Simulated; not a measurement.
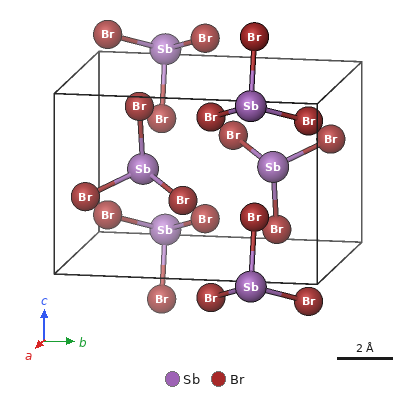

We look at a ball-and-stick model of the crystal slightly off an axis. One conventional unit cell is outlined, and atoms on its boundary appear in each equivalent place. Finite groups of bonded atoms are drawn whole.

SbBr$_{3}$, space group Pnma (No. 62), a = 8.122 Å, b = 9.770 Å, c = 6.698 Å, α = 90.00°, β = 90.00°, γ = 90.00°. Origin of the cell: a structure listed in the Materials Project. Earlier steps of the study may have refined or changed the cell and positions. It went into a calculation with the program.

This one geometry was computed with an electronic-structure code (DFT, plane waves, PAW) at five levels of theory: PBE with spin-orbit coupling, PBE, PBE0, r2SCAN and HSE06.

### How does the band gap change with the level of theory?

PBE with spin-orbit coupling: a gap of 2.78 eV, indirect; PBE: a gap of 2.90 eV, indirect; r2SCAN: a gap of 3.28 eV, indirect; HSE06: a gap of 3.79 eV, indirect; PBE0: a gap of 4.49 eV, indirect.

### Collect the results in a table.

| level | cutoff (eV) | k-mesh of the run's cell | gap (eV) | pressure (GPa) |
| --- | --- | --- | --- | --- |
| PBE with spin-orbit coupling | 420 | 4×4×4 | 2.78 | 2.0 |
| PBE | 420 | 4×4×4 | 2.90 | 1.9 |
| PBE0 | 420 | 2×2×2 | 4.49 | 0.6 |
| r2SCAN | 500 | 4×4×4 | 3.28 | 0.7 |
| HSE06 | 420 | 2×2×2 | 3.79 | 0.7 |

Gaps are taken on the k-mesh, the band path or extra points of each run.

Run times: 5 timed runs behind this (inputs of 16 atoms) needed 21 s to 2 min of wall time each (median 47 s), on one NVIDIA H100 GPU, with 2 threads of AMD EPYC 7R13 (Zen 3). For example: r2SCAN single point, 21 s; PBE band structure, 47 s; PBE0 single point, 64 s; HSE06 single point, 2 min. Each time covers all that its run computed. The hosts were shared with other jobs. The program was a development build.
